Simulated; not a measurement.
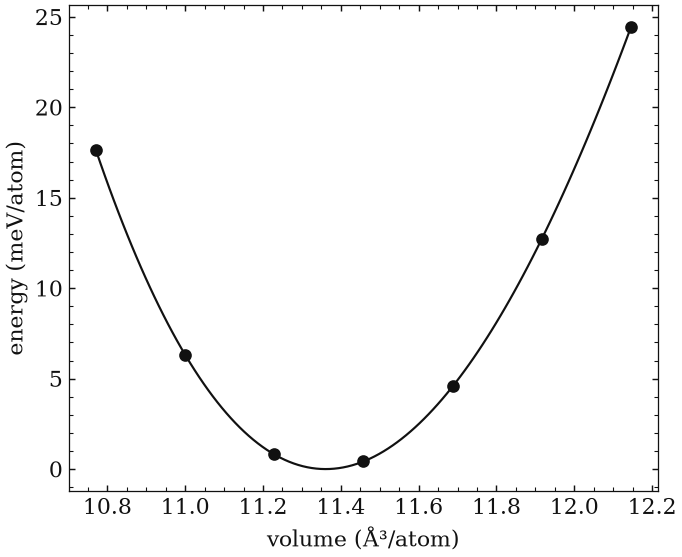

Plotted: energy against volume for Cu, space group I4/mmm (No. 139).

The given structure:
```cif
data_structure
_symmetry_space_group_name_H-M 'P 1'
_symmetry_Int_Tables_number 1
_cell_length_a 2.4611
_cell_length_b 2.4611
_cell_length_c 2.4611
_cell_angle_alpha 108.218
_cell_angle_beta 108.218
_cell_angle_gamma 112.008
_cell_volume 11.46
loop_
_atom_site_label
_atom_site_type_symbol
_atom_site_fract_x
_atom_site_fract_y
_atom_site_fract_z
_atom_site_occupancy
Cu1 Cu 0.00000 0.00000 0.00000 1
```

Method: all-electron LAPW DFT, no spin polarisation; energies at scaled volumes of the given cell, shape and fractions fixed, counted from the fit's minimum, third-order Birch-Murnaghan fit. Level: PBEsol.

- k mesh: 13×13×13
- occupations: Fermi–Dirac
- smearing width: 0.05 eV
- potentials: all electron LAPW, scalar relativistic
- program settings: basis error eV/atom 0.001

From this curve and the settings, what does the calculation give for the pressure at the same points?

The pressure falls from 10.10 GPa at volume 10.77 Å³/atom to −9.32 GPa at 12.15 Å³/atom, and changes sign near 11.36 Å³/atom.

```tsv
volume (Å³/atom)	pressure (GPa)
10.77	10.10
11.00	5.80
11.23	1.99
11.46	-1.38
11.69	-4.36
11.92	-6.99
12.15	-9.32
```

Limits of the calculation: the atomic fractions, and in a volume scan the shape, are frozen while scaling, which makes layered, chain and framework solids too stiff.

Timing: the PBEsol equation of state behind this took 86 s (wall time) on one thread of Arm Neoverse V1. The host was shared with other jobs. The program was a development build.
